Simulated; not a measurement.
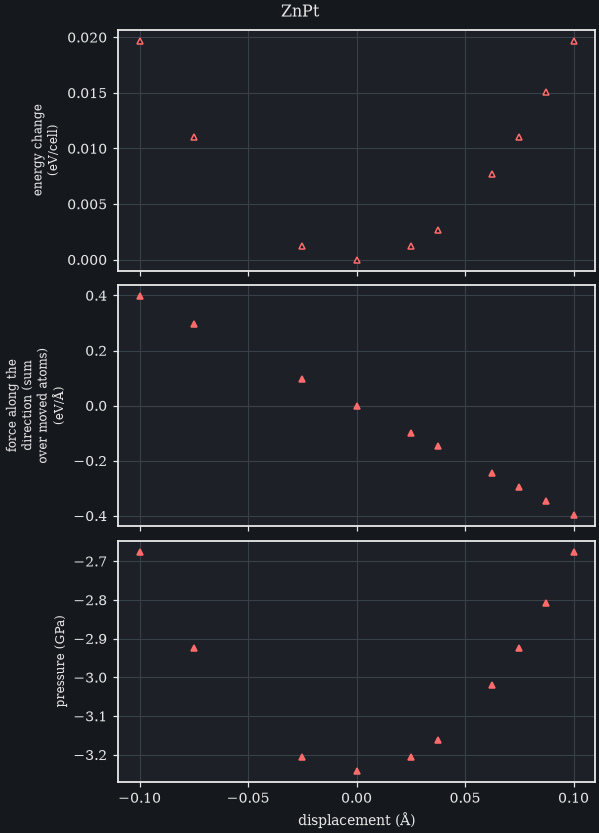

The plot gives the computed energy change, force along the direction (sum over moved atoms) and pressure against displacement for ZnPt, space group P4/mmm (No. 123).

The given structure:
```xyz
2
Lattice="2.8640 0.0000 0.0000 0.0000 2.8640 0.0000 0.0000 0.0000 3.5100" Properties=species:S:1:pos:R:3 pbc="T T T"
Zn    1.4320    1.4320    1.7550
Pt    0.0000    0.0000    0.0000
```

Computed with an electronic-structure code: all atoms of one element of a crystal moved along a line, all else fixed, by plane-wave density functional theory with PAW datasets, free energies less that of the undisturbed cell, pressure positive in compression; scalar-relativistic. Level: r2SCAN, no spin polarisation.

wave cutoff 500 eV; k mesh 16×16×14; occupations Gaussian; smearing width 0.15 eV; k shift (0, 0, 0) (mesh steps); start as given; moved element Pt; direction (0.7071, 0.7071, 0) (Cartesian unit vector).

The points at displacement −0.075, −0.025, 0.05 and 0.1 follow from computed ones by symmetry.

The points at displacement −0.0500 Å, 0.0125 Å and 0.0500 Å are left out of the plot. What values does the calculation give there?

```
displacement (Å)  energy change (eV/cell)  force along the direction (sum over moved atoms) (eV/Å)  pressure (GPa)
         -0.0500                   0.0049                                                   0.1962          -3.100
          0.0125                   0.0003                                                  -0.0488          -3.232
          0.0500                   0.0049                                                  -0.1962          -3.100
```

Keep in mind: reference crystal is not relaxed.

Timing: 9 of the runs behind this (r2SCAN single point; inputs of 2 atoms) needed 36 to 99 s of wall time each (median 76 s), on one thread of Arm Neoverse V1. Launch command: `dft run input.yaml --threads 1 --pin off --max-ram 2560MiB --backend cpu --events-out ev --progress --plain --runs-dir out`. The hosts were shared, so the times are rough. The program was a development build.
